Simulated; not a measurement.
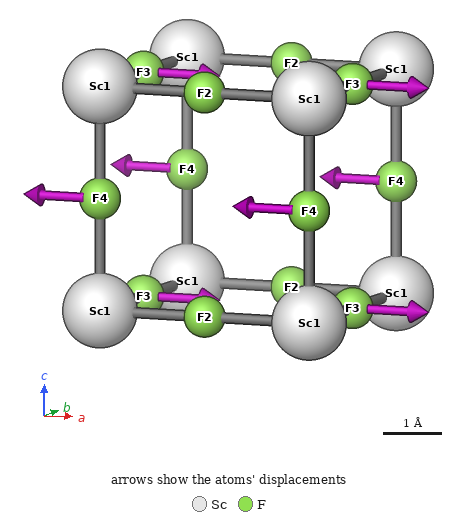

Normal modes of a crystal of ScF$_{3}$ at 0.98 times its rest volume, space group Pm-3m (No. 221), at the zone centre. The optical levels lie at 114 (×3), 178 (×3), 519 (×3) cm⁻¹. One mode is drawn. The purple arrows are the displacements of the atoms (eigenvector over the root of the mass), of arbitrary overall length and sign. Style: ball-and-stick. Shown: the cell of the calculation, slightly off an axis.

Computed with an electronic-structure code, DFT LDA, scalar-relativistic, plane waves, PAW. (plane-wave cutoff 420 eV; k-point mesh 6 × 6 × 6; occupations fixed; no spin polarisation)

Frequencies are those without the non-analytic (LO–TO) term.

Question: Which of these frequencies is the drawn mode's?

Answer: The level at 114 cm⁻¹. This is the T₂u mode (triply degenerate; one member of the set is drawn), the lowest optical level, silent by symmetry (neither infrared- nor Raman-active). The Sc atoms stay at rest; atoms of one kind move against one another, with no net shift of their sublattice; the F–Sc bond lengths don't change to first order, so for these it is a bending, tilting or sliding motion.

Run time: the LDA phonon run behind this took 58 s of wall time on one thread of Arm Neoverse V1, with a peak memory of 0.62 GiB. The command was `dft run input.yaml --threads 1 --pin off --max-ram 3072MiB --backend cpu --events-out ev --progress --plain --runs-dir out`. The host was shared, and the program was a development build.
